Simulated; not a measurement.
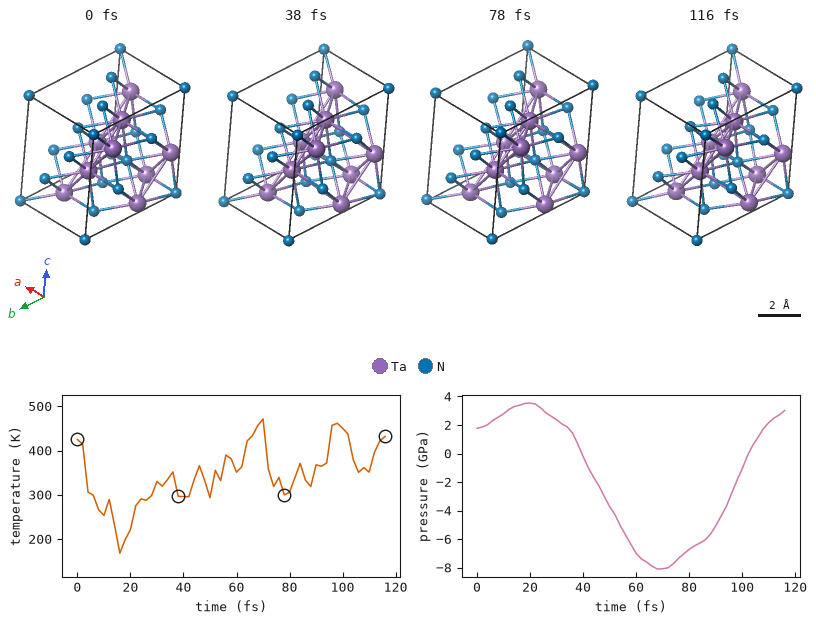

A Born-Oppenheimer molecular dynamics run of an 18-atom cell of TaN (set up in P-6m2), 116 fs long. Frames and the history of the run. Style: ball-and-stick. Shown: the simulation cell, from a free direction. Bonds to atoms that aren't drawn are left out.

Theory: DFT PBE, scalar-relativistic, plane waves, PAW. Run with plane-wave cutoff 420 eV; k-point mesh 2 × 2 × 2; Fermi-Dirac smearing 0.05 eV; volume 1.01 times that of the reference cell; Langevin thermostat and barostat (NPT); set temperature 450 K; time step 2 fs; friction 0.02 per fs; target pressure 0 GPa.

Describe the run.

Answer. Over the second half the temperature averages 382 K (spread ±49 K). The potential energy in the second half lies on average 54.3 meV per atom above the first frame. The mean pressure there is −4.0 GPa. The volume ends +0.3 % from the start. In the second half of the run the atoms are, in the root-mean-square, this far from where they began (common drift taken out): N 0.08 Å, Ta 0.06 Å. The run lasts only 116 fs, too short to tell vibration from diffusion.

The run took 3.5 min on 4 threads of Arm Neoverse N1, on a shared host, peak memory 0.7 GiB.
